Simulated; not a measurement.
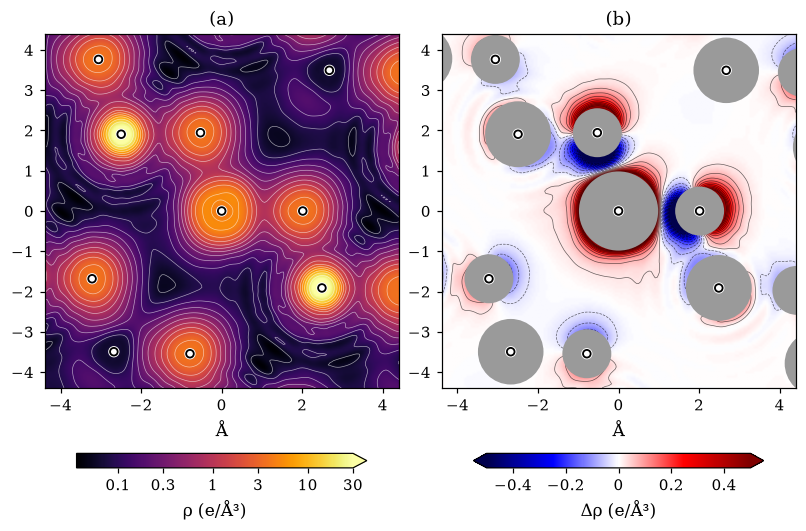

A point defect in Al3GaN4, in a 64-site supercell (relaxed): (a) valence pseudo-density and (b) its difference from the perfect crystal, on a plane through the defect site (centre) and two of its neighbours; periodic copies of the defect may show near the edges. Circles mark nuclei; grey discs cover the cores in (b).

Host space group P-43m; k mesh 2×2×2, Gaussian smearing of 0.05 eV; spin-polarised. The host cell comes from a database of computed structures, not from a measurement. Periodic copies of the defect are only 8.8 Å apart, so its states may overlap. The defect started at one place with small seeded moments; other sites and spin states weren't tried.

Method: DFT PBE, scalar-relativistic, plane waves, PAW.

**Which defect is it: an aluminium vacancy, a gallium vacancy or W on an aluminium site?**

W on an aluminium site: the site holds an atom whose density differs from that of its host twins. Counted by group (filled d shells left out), the cell holds 3 valence electrons more than the perfect one, and a moment of 2.7 μB.

Cost: 3 timed runs behind this (inputs of 64 atoms) took 7.7 s to 3.2 min of wall time each, on 8 threads of Arm Neoverse V1. Launch command: `dft run input.yaml --threads 8 --pin off --max-ram 16384MiB --backend cpu --events-out ev --progress --plain --runs-dir out`. The machines were shared, and the program was a development build.
